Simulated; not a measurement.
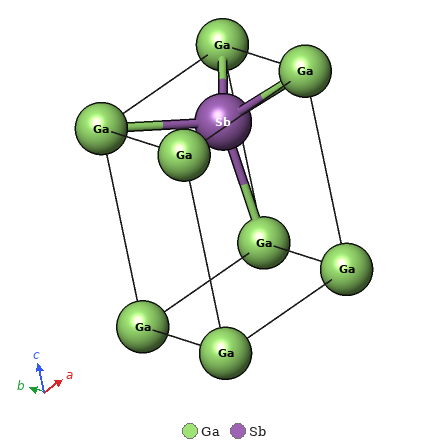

System: GaSb, space group F-43m (No. 216). The picture shows the cell.

The given structure:
```yaml
crystal:
  lattice:
    - [0.00000, 3.05900, 3.05900]
    - [3.05900, 0.00000, 3.05900]
    - [3.05900, 3.05900, 0.00000]
  atoms:
    - { symbol: Ga, position: [0.00000, 0.00000, 0.00000] }
    - { symbol: Sb, position: [0.75000, 0.75000, 0.75000] }
```

Computed with an electronic-structure code: biaxial strain in the xy plane and strain along z of a crystal, fractional coordinates fixed, by plane-wave density functional theory with PAW datasets, free energies less that of the undisturbed cell, pressure positive in compression. Level: PBE, no spin polarisation.

- wave cutoff: 420 eV
- k mesh: 14×14×14
- occupations: Gaussian
- smearing width: 0.15 eV
- k shift: (0, 0, 0) (mesh steps)
- start: as given

What does the calculation give for the map of the energy change and pressure over strain zz and strain xx = yy? The grid: strain zz −0.05, −0.025, 0, 0.025, 0.05 ; strain xx = yy −0.05, −0.025, 0, 0.025, 0.05.

At the origin a neighbouring grid point lies 8 meV/atom lower, so the given structure isn't at the minimum of this landscape. The energy change is least, −8 meV/atom, at strain zz of 0 and strain xx = yy of 0.025, and largest, 193 meV/atom, at strain zz of −0.05 and strain xx = yy of −0.05. Near the origin the softest direction lies along strain zz, turned by about 22° so that strain xx = yy takes the opposite sign; the curvature across the valley is 5.3 times that along it. The pressure is least, −3.50 GPa, at strain zz of 0.05 and strain xx = yy of 0.05, and largest, 14.46 GPa, at strain zz of −0.05 and strain xx = yy of −0.05.

Energy change (meV/atom); rows strain xx = yy, columns strain zz:
```
        -0.05  -0.025    0  0.025  0.05
 -0.05    193     142  104     79    65
-0.025     98      61   35     21    16
     0     40      15    0     -6    -3
 0.025     14      -1   -8     -6     3
  0.05     13       6    7     14    28
```

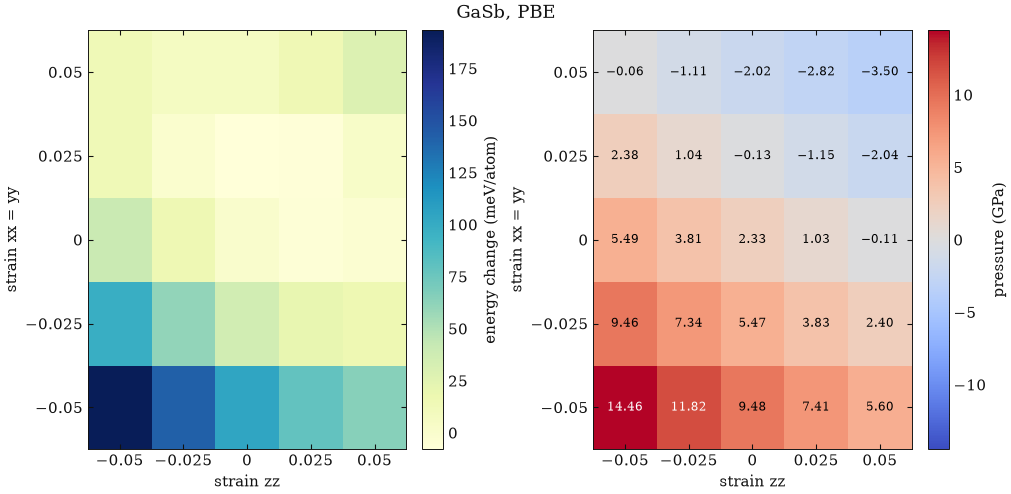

Note: gap closes along the scan on a mesh chosen for the insulator; reference crystal is not relaxed.

Cost: 24 of the runs behind this (PBE single point; inputs of 2 atoms) needed 2.3 to 13 s of wall time each (median 6.5 s), on one thread of AMD EPYC 9R45 (Zen 5) or Arm Neoverse V1. Launch command: `dft run input.yaml --threads 1 --pin off --max-ram 2560MiB --backend cpu --events-out ev --progress --plain --runs-dir out`. The hosts were shared, and the program was a development build.
